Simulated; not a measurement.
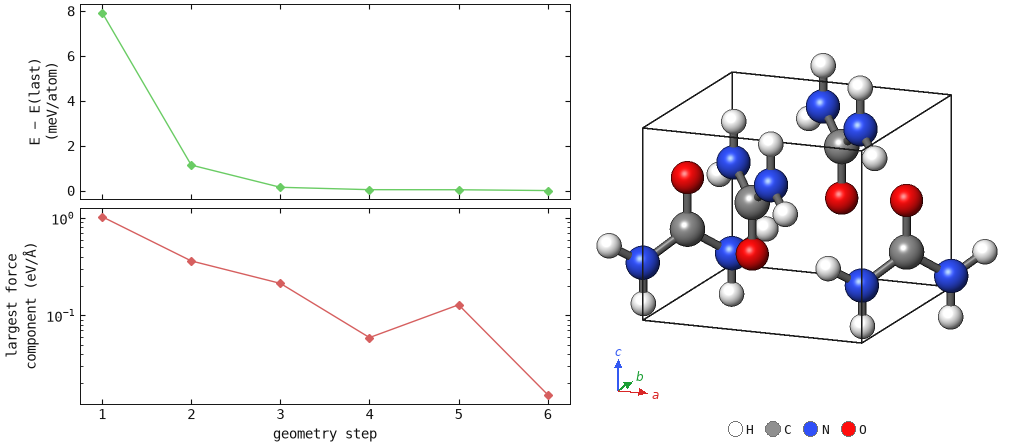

Beside the plot: the structure at the start.

History of a geometry optimisation. H₄CN₂O (P-42_1m, 16 atoms in the cell); DFT, PBE, plane-wave PAW, default files, scalar-relativistic; cutoff 420 eV, 5×5×5 k-mesh, Fermi–Dirac smearing of 0.02 eV. Only the atoms move.

The optimisation met its thresholds at geometry 6, counting the start as the first. The energy fell by about 7.9 meV/atom from the first step to the last. The largest force component goes from about 1 eV/Å at the start to 0.015 eV/Å at the end.

The run behind this (16 atoms in its input) took 64 s on one thread (processor not recorded). The program was a development build.
